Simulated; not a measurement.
System: Al₂O₃, space group P-6m2 (No. 187).

Structure:
```xyz
5
Lattice="2.8843 0.0000 0.0000 -1.4422 2.4979 0.0000 0.0000 0.0000 9.3368" Properties=species:S:1:pos:R:3 pbc="T T T"
Al    0.0000    0.0000    1.4004
Al    0.0000    0.0000    7.9363
O     0.0000    1.6653    2.0757
O     1.4422    0.8326    0.0000
O     0.0000    1.6653    7.2610
```

Computed with an electronic-structure code: biaxial strain in the xy plane and strain along z of a crystal, fractional coordinates fixed, by plane-wave density functional theory with PAW datasets, free energies less that of the undisturbed cell, pressure positive in compression. Level: LDA, no spin polarisation.

wave cutoff 420 eV; k mesh 12×12×4; occupations Gaussian; smearing width 0.05 eV; k shift (0, 0, 0) (mesh steps); start as given.

Predict the map of the energy change and pressure over strain zz and strain xx = yy. The grid: strain zz −0.03, −0.015, 0, 0.015, 0.03 ; strain xx = yy −0.03, −0.015, 0, 0.015, 0.03.

At the origin a neighbouring grid point lies 15 meV/atom lower, so the given structure isn't at the minimum of this landscape. The energy change is least, −15 meV/atom, at strain zz of −0.015 and strain xx = yy of −0.015, and largest, 94 meV/atom, at strain zz of 0.03 and strain xx = yy of 0.03. Near the origin the softest direction lies along strain zz, turned by about 6° so that strain xx = yy takes the opposite sign; the curvature across the valley is 4.6 times that along it. The pressure is least, −16.40 GPa, at strain zz of 0.03 and strain xx = yy of 0.03, and largest, 7.22 GPa, at strain zz of −0.03 and strain xx = yy of −0.03.

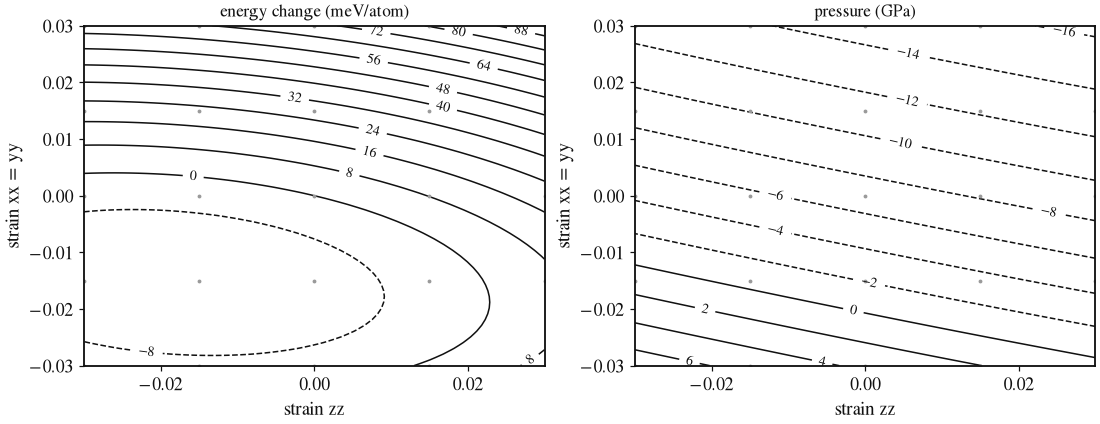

Limits of the calculation: reference crystal is not relaxed.

Run times: 25 of the runs behind this (LDA single point; inputs of 5 atoms) took 9.1 to 19 s of wall time each (median 13 s), on one thread of Intel Xeon at 2.5 GHz (Skylake/Cascade Lake). Launch command: `dft run input.yaml --threads 1 --pin off --max-ram 2560MiB --backend cpu --events-out ev --progress --plain --runs-dir out`. The hosts were shared with other jobs. The program was a development build.
